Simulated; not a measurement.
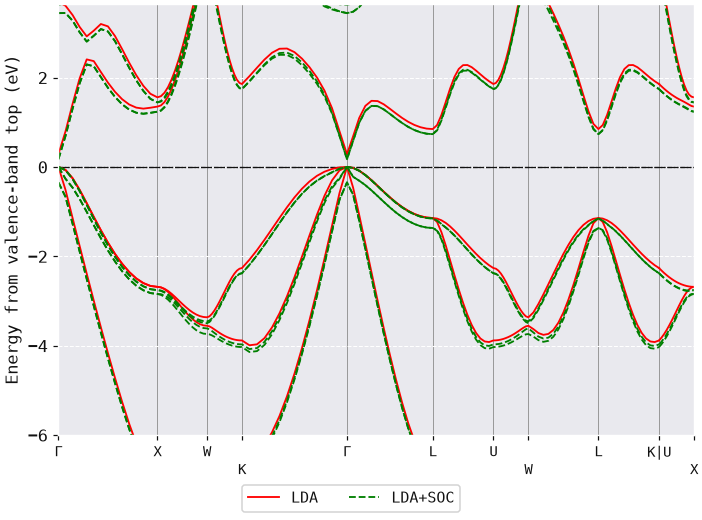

Band structures of zincblende GaAs, space group F-43m, 2 atoms in the primitive cell (cubic a = 5.654 Å), by two methods on the same cell. Each is counted from its own valence-band top.

Question: What changes from one method to the other?

Answer: LDA gives a gap of 0.28 eV along the path and LDA+SOC gives a gap of 0.17 eV along the path.

Settings. LDA: built-in PAW, no spin polarisation, no spin-orbit coupling, 8×8×8 k mesh, 420 eV cutoff, Fermi-Dirac smearing of 0.05 eV. LDA+SOC: built-in PAW, spin-orbit coupling, no magnetisation, 8×8×8 k mesh, 420 eV cutoff, Fermi-Dirac smearing of 0.05 eV.

The PAW data sets were made with another functional. LDA, GGA and most meta-GGA functionals understate gaps.

Time and hardware: of two timed runs behind this (inputs of 2 atoms), the shorter took 4.1 s of wall time and the longer 25 s, on 2 threads of Arm Neoverse V1 or Arm Neoverse V2. The hosts were shared, so the times are rough. The program was a development build.
